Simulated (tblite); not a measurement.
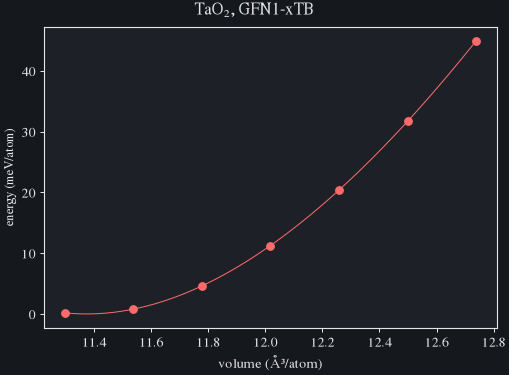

Energy against volume for TaO₂, space group P4_2/mnm (No. 136).

A third-order Birch–Murnaghan fit gives V0 = 11.37 Å³/atom, B0 = 110 GPa and B′ = 5.0. The energy rises from 0.18 meV/atom at volume 11.30 Å³/atom to 44.98 meV/atom at 12.74 Å³/atom.

Computed with tblite 0.8.0: tight-binding or semiempirical theory, no spin polarisation; energies at scaled volumes of the given cell, shape and fractions fixed, counted from the fit's minimum, third-order Birch-Murnaghan fit. Level: GFN1-xTB.

- k mesh: 1×1×1
- occupations: Fermi–Dirac
- smearing width: 0.05 eV
- potentials: the method's own minimal valence basis
- program settings: supercell 2,2,4

Cell as given: a = 5.007 Å, b = 5.007 Å, c = 2.876 Å, α = 90.00°, β = 90.00°, γ = 90.00°; 6 atoms.

Note: gamma point supercell; shape and atomic fractions are frozen while scaling, which makes layered, chain and framework solids too stiff.

Timing: 7 timed runs behind this took 5.6 to 40 s of wall time each (median 5.7 s), on one thread of Arm Neoverse V1. The hosts were shared, so the times are rough.
